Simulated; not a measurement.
# Geometry relaxation of VO2 (part 1 of 3)

The run: geometry relaxation of VO2 (P2₁/c, 12 atoms in the cell). Method and program: DFT, PBE, plane-wave PAW, default files, scalar-relativistic, frozen cores, spin-polarised.

Its volume is 0.96 times that of the source entry. It belongs to a series of runs on one base structure; here: volume scaled by 0.96, ions relaxed. Figures and captions count atoms from 1; the log counts them from 0 in places.

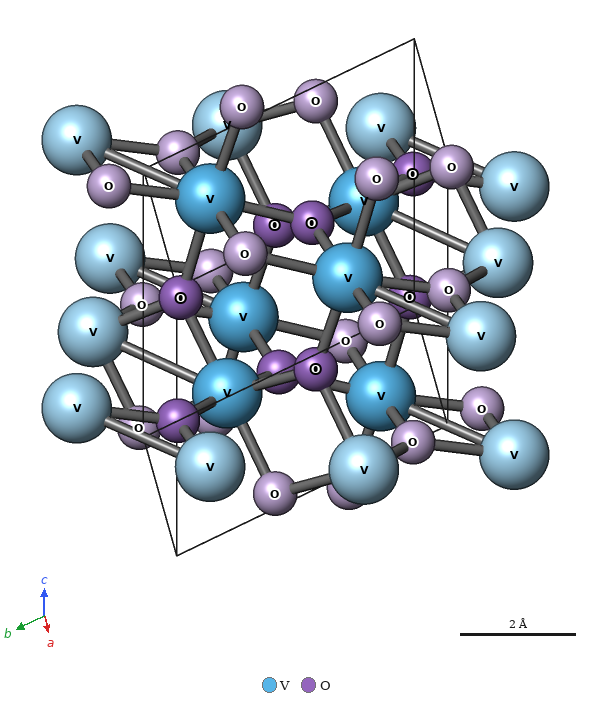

**Figure 1.** The starting structure (ball-and-stick view of the reduced cell, seen at an oblique angle; neighbours outside the cell are drawn fainter).

### Key numbers

```json
{"quantity": "outcome", "value": "converged"}
{"quantity": "space group (tolerance 0.01 Å)", "value": "P2₁/c (14)"}
{"quantity": "electrons treated", "value": "100"}
{"quantity": "free energy", "value": "−16197.2228 eV"}
{"quantity": "Fermi energy", "value": "11.847 eV"}
{"quantity": "net moment of the cell", "value": "4.00 μB"}
{"quantity": "integrated absolute moment", "value": "4.71 μB"}
{"quantity": "pressure", "value": "14.47 GPa"}
{"quantity": "final volume", "value": "112.77 Å³"}
{"quantity": "field gradient V_zz (10²¹ V/m²)", "value": "V 0.80, V 0.80, V 0.80, V 0.80, O −2.79, O −2.79, O −2.79, O −2.79 (the first 8 of 12 sites)"}
{"quantity": "largest force (length of the vector) at the end, held atoms and coordinates included", "value": "0.002 eV/Å"}
{"quantity": "final cell", "value": "a = 5.277 Å, b = 4.456 Å, c = 5.302 Å, α = 90.00°, β = 115.24°, γ = 90.00°"}
{"quantity": "hardware", "value": "4 threads of Intel Xeon (Granite Rapids), 64 GiB of memory available, shared host"}
{"quantity": "wall time", "value": "2 min (CPU time 7.7 min)"}
{"quantity": "peak memory", "value": "2.2 GiB"}
```

### Remarks

The program warns: the SCF threshold is looser than advised for the printed stress. The cell is under a pressure of 14.5 GPa at this level, so it is not at its equilibrium volume.

### Input
```yaml
crystal:
  lattice:
    - [5.2765825302, 0.0, 0.0]
    - [0.0, 4.4559519759, 0.0]
    - [-2.2610036238, 0.0, 4.7961277441]
  atoms:
    - { symbol: V, position: [0.2469633265, 0.0060780103, 0.2319902762], spin: 1.0 }
    - { symbol: V, position: [0.7530366735, 0.5060780103, 0.2680097238], spin: 1.0 }
    - { symbol: V, position: [0.7530366735, 0.9939219897, 0.7680097238], spin: 1.0 }
    - { symbol: V, position: [0.2469633265, 0.4939219897, 0.7319902762], spin: 1.0 }
    - { symbol: O, position: [0.1019127892, 0.7962055062, 0.8970292458] }
    - { symbol: O, position: [0.8980872108, 0.2962055062, 0.6029707542] }
    - { symbol: O, position: [0.8980872108, 0.2037944938, 0.1029707542] }
    - { symbol: O, position: [0.1019127892, 0.7037944938, 0.3970292458] }
    - { symbol: O, position: [0.4010260326, 0.3028522743, 0.0965852578] }
    - { symbol: O, position: [0.5989739674, 0.8028522743, 0.4034147422] }
    - { symbol: O, position: [0.5989739674, 0.6971477257, 0.9034147422] }
    - { symbol: O, position: [0.4010260326, 0.1971477257, 0.5965852578] }
magnetization:
  spin_polarized: true
kpoints:
  mp_grid: { grid: [8, 8, 8] }
scf:
  occupations: { method: fermi_dirac, width: 0.05 }
hamiltonian:
  xc: pbe
  pseudopotentials: { kind: paw, frozen_core: stored }
output:
  forces: true
  stress: true
  populations: true
  efg: { quadrupole_moments_barn: { V: -0.052, O: -0.02558 } }
  write_density: true
  write_potential: true
  elf: true
  volumetric_format: npy
relax:
  f_tol: 0.02
  max_steps: 60
```

Command:
```bash
dft run input.yaml --threads 4 --pin off --max-ram 8192MiB --backend cpu --events-out ev --progress --plain --runs-dir out
```

### Output
```
Warning: output.stress: scf.convergence.dr2_threshold = 1e-7 eV (the SCF's general default) is looser than the 1.2e-9 eV advised for a printed stress (1e-10 eV for each atom of the cell: 12). What an SCF threshold leaves in a stress goes as its square root, and in the free energy as the threshold itself, and one threshold admits the most on a small cell: of the crystals measured, under no hybrid functional and no lock of the moments, on runs that ended without the residual-converged pass, on stresses that held no estimate of that error, the worst erred by over 100 MPa in a component at 1e-7 eV an atom and by under 5 at 1e-10. Every solve of this run answers to scf.convergence.dr2_threshold, and the tensor of one is reported: a single SCF on the reported geometry and on this run's grids (its basis.xc_grid and basis.ecutrho_ratio typed), with scf.convergence.dr2_threshold at 1.2e-9 eV or tighter, prints it and tightens no other solve. Else set scf.convergence.dr2_threshold to 1.2e-9 eV or tighter. The threshold is an SCF's pass mark: one that does not reach it within its budget of iterations ends unconverged, or closes short of it on a stop that the run arms, and scf.convergence.dr2_threshold's page says what that costs each kind of run
Engine: dft, x86_64-unknown-linux-gnu
Pseudopotentials: kind: paw
Pseudopotential: V, paw, valence charge 13, recommended cutoff 420 eV (normal), V.paw
Pseudopotential: O, paw, valence charge 6, recommended cutoff 420 eV (normal), O.paw
Functional definition: PBE
  parameter kappa = 0.804
  parameter beta = 0.06672455060314922
  exchange = pbe_x(kappa = kappa, mu = beta*pi^2/3)
  correlation = pbe_c(beta = beta)
Crystal: 12 atoms, lattice volume = 112.768 Å³
Basis set: ecut = 420 eV, 2203 PW (Γ), exchange–correlation on 72×60×72 points (8 copies of the dense FFT grid, shifted against one another)
Bands: 64, of which v1, the nominal top of the filled ones, is band 50 counted from 1 (49 counted from 0)
Symmetry: 4 space group operations
Space group: P21/c (ITA 14), of the structure as read, at distance tolerance 4.8e-5 Å
Magnetic group: BNS 14.75 (UNI 82), of the structure as read, at distance tolerance 4.8e-5 Å
k-points: 170 of 512
Non-local potential: V, projectors of the file, l = 0: 3, l = 1: 2, l = 2: 3, l = 3: 1
Non-local potential: O, projectors of the file, l = 0: 2, l = 1: 2, l = 2: 1
PAW form: soft (Blöchl's): semilocal exchange-correlation on the pseudo side does not see the compensation charge
PAW one-centre angular grid: V, 590 points (default); XC on 64 Gauss nodes
PAW one-centre angular grid: O, 110 points (default); XC on 64 Gauss nodes
Initial density: superposition of atomic densities (chi_scale 0.1, normalization cell, long waves kept (reshape's long-wave potential 0.00 eV rms))
Starting moments: Σ|m| = 4 μB on 4 of 12 sites
Initial wavefunctions: pseudopotential atomic-orbital guess
Functional: x = pbe(κ = 0.804, μ = 0.2195149727645171), c = pbe(β = 0.06672455060314922)
SCF iter   1: F=—  HF=-16198.626213 eV  |F-HF|=—  |Δ(HF+E_count)|=         —  Δρ=3.55e-2 (↑3.11e-2 ↓3.55e-2)  dr2=3.94e0  dr2_m=1.63e-1  M=3.902 μB ∫|m|=4.225 μB  β_m=0.30  ethr=3.10e-3  ⟨swp⟩=5.5  Hψ=70993  notcnv=0  defer=31
Mixer restart at iter 1: flushing history
preconditioner: auto → Kerker (q_TF=auto, 2.674 Å⁻¹)  [metal: Δε(μ)=0.003 eV  Ē_g=10.235 eV  σ=0.050 eV  W_gap=0.01  n_scr=34 (ndim 8)  ℏωp=28.8 eV  f_vac=0.000  D(μ)=6.12/eV (n_scr^D=62)]
spin=Collinear: Kerker preconditioning applied to the charge; magnetization (m = ρ↑ − ρ↓) channel mixes plain (no charge-response kernel on spin).
SCF iter   2: F=—  HF=-16196.885590 eV  |F-HF|=—  |Δ(HF+E_count)|=    1.74e0  Δρ=2.35e-2 (↑2.35e-2 ↓2.28e-2)  dr2=1.83e0  dr2_m=1.02e-1  M=3.945 μB ∫|m|=4.331 μB  β_m=0.50  ethr=3.10e-3  ⟨swp⟩=2.0  Hψ=28598  notcnv=0  defer=650
SCF iter   3: F=—  HF=-16197.150674 eV  |F-HF|=—  |Δ(HF+E_count)|=   2.65e-1  Δρ=1.28e-2 (↑1.28e-2 ↓1.06e-2)  dr2=6.83e-1  dr2_m=1.89e-2  M=3.990 μB ∫|m|=4.513 μB  β_m=0.75  ethr=1.83e-3  ⟨swp⟩=2.3  Hψ=34294  notcnv=0  defer=650
SCF iter   4: F=—  HF=-16197.158006 eV  |F-HF|=—  |Δ(HF+E_count)|=   7.33e-3  Δρ=3.81e-3 (↑3.60e-3 ↓3.81e-3)  dr2=6.46e-2  dr2_m=6.79e-4  M=3.999 μB ∫|m|=4.685 μB  β_m=0.87  ethr=6.83e-4  ⟨swp⟩=2.3  Hψ=36365  notcnv=0  defer=679
SCF iter   5: F=—  HF=-16197.204596 eV  |F-HF|=—  |Δ(HF+E_count)|=         —  Δρ=2.88e-3 (↑2.88e-3 ↓2.18e-3)  dr2=2.46e-2  dr2_m=2.42e-4  M=3.999 μB ∫|m|=4.698 μB  β_m=0.87  ethr=6.46e-5  ⟨swp⟩=2.1  Hψ=38873  notcnv=0  defer=747
Mixer restart at iter 5: flushing history
SCF iter   6: F=—  HF=-16197.212484 eV  |F-HF|=—  |Δ(HF+E_count)|=   7.89e-3  Δρ=1.93e-3 (↑1.93e-3 ↓1.54e-3)  dr2=9.63e-3  dr2_m=7.76e-5  M=3.999 μB ∫|m|=4.709 μB  β_m=0.73  ethr=2.46e-5  ⟨swp⟩=2.0  Hψ=41415  notcnv=0  defer=747
SCF iter   7: F=—  HF=-16197.212190 eV  |F-HF|=—  |Δ(HF+E_count)|=   2.94e-4  Δρ=4.95e-4 (↑4.95e-4 ↓4.53e-4)  dr2=1.04e-3  dr2_m=6.19e-6  M=3.999 μB ∫|m|=4.703 μB  β_m=0.86  ethr=9.63e-6  ⟨swp⟩=2.6  Hψ=39321  notcnv=0  defer=747
SCF iter   8: F=—  HF=-16197.213050 eV  |F-HF|=—  |Δ(HF+E_count)|=   8.60e-4  Δρ=2.52e-4 (↑2.52e-4 ↓2.37e-4)  dr2=3.11e-4  dr2_m=3.54e-7  M=3.999 μB ∫|m|=4.703 μB  β_m=0.88  ethr=1.04e-6  ⟨swp⟩=2.0  Hψ=32240  notcnv=0  defer=747
SCF iter   9: F=—  HF=-16197.213119 eV  |F-HF|=—  |Δ(HF+E_count)|=   6.95e-5  Δρ=1.52e-4 (↑1.52e-4 ↓1.39e-4)  dr2=1.08e-4  dr2_m=1.16e-7  M=3.999 μB ∫|m|=4.702 μB  β_m=0.81  ethr=3.11e-7  ⟨swp⟩=2.0  Hψ=31067  notcnv=0  defer=747
SCF iter  10: F=—  HF=-16197.213110 eV  |F-HF|=—  |Δ(HF+E_count)|=   9.16e-6  Δρ=7.69e-5 (↑7.69e-5 ↓5.54e-5)  dr2=1.45e-5  dr2_m=1.90e-7  M=3.999 μB ∫|m|=4.701 μB  β_m=0.86  ethr=1.08e-7  ⟨swp⟩=2.0  Hψ=31488  notcnv=0  defer=747
SCF iter  11: F=—  HF=-16197.213116 eV  |F-HF|=—  |Δ(HF+E_count)|=   5.89e-6  Δρ=3.18e-5 (↑3.18e-5 ↓1.98e-5)  dr2=2.33e-6  dr2_m=4.29e-8  M=3.999 μB ∫|m|=4.701 μB  β_m=0.88  ethr=1.45e-8  ⟨swp⟩=2.0  Hψ=31218  notcnv=0  defer=747
SCF iter  12: F=-16197.213116 eV  HF=-16197.213116 eV  |F-HF|=4.94e-8  |Δ(HF+E_count)|=   1.41e-7  Δρ=3.88e-6 (↑3.79e-6 ↓3.88e-6)  dr2=6.81e-8  dr2_m=3.18e-10  M=3.999 μB ∫|m|=4.701 μB  ethr=2.33e-9  ⟨swp⟩=6.2  Hψ=132410  notcnv=0
SCF 1 converged in 12 iterations: F = -16197.213116 eV  dr2 = 6.81e-8
  greatest PAW one-centre occupation: 1.000 electrons in one spin orbital (limit 2), on the V atom at site 3 (counted from 0), in its partial waves of l = 0
relax step   1: F+E_penalty+E_count = -16197.21311612 eV  Δ(F+E_penalty+E_count) = +0.000e0 eV  max|allowed force component| = 2.023e-1 eV/Å  Δτ_max = 0.0000 Å  (12 SCF iters, dr2 threshold 1.00e-5 eV, accepted)
Initial density: handed on by an earlier stage of this run
Starting moments: Σ|m| = 4 μB on 4 of 12 sites; this step starts from the density that it was given
Initial wavefunctions: those handed on with the density
iter 1 solved again at ethr=2.27e-7 eV; its pass at ethr=3.10e-3 eV (dr2=2.27e-4 eV) is discarded
SCF iter   1: F=—  HF=-16197.217340 eV  |F-HF|=—  |Δ(HF+E_count)|=         —  Δρ=3.99e-4 (↑3.99e-4 ↓3.13e-4)  dr2=2.27e-4  dr2_m=4.48e-5  M=3.999 μB ∫|m|=4.703 μB  β_m=0.65  ethr=2.27e-7  ⟨swp⟩=2.0  Hψ=60708  notcnv=0  defer=737
preconditioner: auto → Kerker (q_TF=auto, 2.419 Å⁻¹)  [metal: Δε(μ)=0.005 eV  Ē_g=9.742 eV  σ=0.050 eV  W_gap=0.02  n_scr=26 (ndim 8)  ℏωp=28.8 eV  f_vac=0.015  D(μ)=4.96/eV (n_scr^D=46)]
spin=Collinear: Kerker preconditioning applied to the charge; magnetization (m = ρ↑ − ρ↓) channel mixes plain (no charge-response kernel on spin).
SCF iter   2: F=—  HF=-16197.217316 eV  |F-HF|=—  |Δ(HF+E_count)|=   2.48e-5  Δρ=1.90e-4 (↑1.90e-4 ↓1.41e-4)  dr2=4.87e-5  dr2_m=8.27e-6  M=3.999 μB ∫|m|=4.703 μB  β_m=0.61  ethr=2.27e-7  ⟨swp⟩=2.0  Hψ=29885  notcnv=0  defer=737
SCF iter   3: F=—  HF=-16197.217339 eV  |F-HF|=—  |Δ(HF+E_count)|=   2.38e-5  Δρ=8.23e-5 (↑8.23e-5 ↓7.10e-5)  dr2=2.30e-5  dr2_m=1.30e-6  M=3.999 μB ∫|m|=4.703 μB  β_m=0.69  ethr=4.87e-8  ⟨swp⟩=2.0  Hψ=31560  notcnv=0  defer=737
SCF iter   4: F=—  HF=-16197.217347 eV  |F-HF|=—  |Δ(HF+E_count)|=   7.63e-6  Δρ=3.56e-5 (↑3.56e-5 ↓2.70e-5)  dr2=3.79e-6  dr2_m=6.21e-8  M=3.999 μB ∫|m|=4.703 μB  β_m=0.74  ethr=2.30e-8  ⟨swp⟩=2.0  Hψ=31106  notcnv=0  defer=737
SCF iter   5: F=—  HF=-16197.217347 eV  |F-HF|=—  |Δ(HF+E_count)|=   7.41e-8  Δρ=1.11e-5 (↑1.11e-5 ↓1.08e-5)  dr2=9.46e-7  dr2_m=6.86e-9  M=3.999 μB ∫|m|=4.702 μB  β_m=0.87  ethr=3.79e-9  ⟨swp⟩=2.0  Hψ=30716  notcnv=0  defer=737
SCF iter   6: F=-16197.217346 eV  HF=-16197.217347 eV  |F-HF|=1.05e-6  |Δ(HF+E_count)|=   3.19e-8  Δρ=1.87e-5 (↑1.87e-5 ↓1.43e-5)  dr2=1.19e-6  dr2_m=6.48e-9  M=3.999 μB ∫|m|=4.703 μB  ethr=9.46e-10  ⟨swp⟩=5.9  Hψ=130268  notcnv=0
SCF 2 converged in 6 iterations: F = -16197.217346 eV  dr2 = 1.19e-6
relax step   2: F+E_penalty+E_count = -16197.21734607 eV  Δ(F+E_penalty+E_count) = -4.230e-3 eV  max|allowed force component| = 1.285e-1 eV/Å  Δτ_max = 0.0050 Å  (6 SCF iters, dr2 threshold 2.56e-6 eV, accepted)
SCF iter   1: F=—  HF=-16197.220961 eV  |F-HF|=—  |Δ(HF+E_count)|=         —  Δρ=7.07e-4 (↑7.07e-4 ↓6.45e-4)  dr2=1.24e-3  dr2_m=1.26e-4  M=3.999 μB ∫|m|=4.706 μB  β_m=0.65  ethr=6.96e-6  ⟨swp⟩=2.2  Hψ=43575  notcnv=0  defer=741
preconditioner: auto → Kerker (q_TF=auto, 2.419 Å⁻¹)  [metal: Δε(μ)=0.002 eV  Ē_g=9.728 eV  σ=0.050 eV  W_gap=0.01  n_scr=26 (ndim 8)  ℏωp=28.8 eV  f_vac=0.014  D(μ)=4.81/eV (n_scr^D=42)]
spin=Collinear: Kerker preconditioning applied to the charge; magnetization (m = ρ↑ − ρ↓) channel mixes plain (no charge-response kernel on spin).
SCF iter   2: F=—  HF=-16197.220808 eV  |F-HF|=—  |Δ(HF+E_count)|=   1.52e-4  Δρ=3.83e-4 (↑3.83e-4 ↓3.15e-4)  dr2=3.00e-4  dr2_m=2.28e-5  M=3.999 μB ∫|m|=4.705 μB  β_m=0.52  ethr=1.24e-6  ⟨swp⟩=2.3  Hψ=33279  notcnv=0  defer=741
SCF iter   3: F=—  HF=-16197.220841 eV  |F-HF|=—  |Δ(HF+E_count)|=   3.31e-5  Δρ=1.85e-4 (↑1.85e-4 ↓1.69e-4)  dr2=1.13e-4  dr2_m=7.56e-6  M=3.999 μB ∫|m|=4.705 μB  β_m=0.63  ethr=3.00e-7  ⟨swp⟩=2.0  Hψ=30253  notcnv=0  defer=741
SCF iter   4: F=—  HF=-16197.220880 eV  |F-HF|=—  |Δ(HF+E_count)|=   3.83e-5  Δρ=5.82e-5 (↑5.82e-5 ↓4.86e-5)  dr2=1.31e-5  dr2_m=1.76e-7  M=3.999 μB ∫|m|=4.705 μB  β_m=0.73  ethr=1.13e-7  ⟨swp⟩=2.0  Hψ=31669  notcnv=0  defer=741
SCF iter   5: F=—  HF=-16197.220881 eV  |F-HF|=—  |Δ(HF+E_count)|=   1.18e-6  Δρ=2.11e-5 (↑2.11e-5 ↓2.11e-5)  dr2=3.24e-6  dr2_m=2.64e-8  M=3.999 μB ∫|m|=4.705 μB  β_m=0.87  ethr=1.31e-8  ⟨swp⟩=2.1  Hψ=31012  notcnv=0  defer=741
SCF iter   6: F=—  HF=-16197.220880 eV  |F-HF|=—  |Δ(HF+E_count)|=   1.16e-6  Δρ=1.30e-5 (↑1.30e-5 ↓9.35e-6)  dr2=4.97e-7  dr2_m=5.79e-9  M=3.999 μB ∫|m|=4.705 μB  β_m=0.93  ethr=3.24e-9  ⟨swp⟩=2.0  Hψ=33208  notcnv=0  defer=741
SCF iter   7: F=-16197.220880 eV  HF=-16197.220881 eV  |F-HF|=2.19e-7  |Δ(HF+E_count)|=   7.46e-7  Δρ=8.26e-6 (↑8.26e-6 ↓6.75e-6)  dr2=2.84e-7  dr2_m=1.03e-9  M=3.999 μB ∫|m|=4.705 μB  ethr=4.97e-10  ⟨swp⟩=5.7  Hψ=130797  notcnv=0
SCF 3 converged in 7 iterations: F = -16197.220880 eV  dr2 = 2.84e-7
relax step   3: F+E_penalty+E_count = -16197.22088033 eV  Δ(F+E_penalty+E_count) = -3.534e-3 eV  max|allowed force component| = 6.923e-2 eV/Å  Δτ_max = 0.0084 Å  (7 SCF iters, dr2 threshold 1.03e-6 eV, accepted)
```
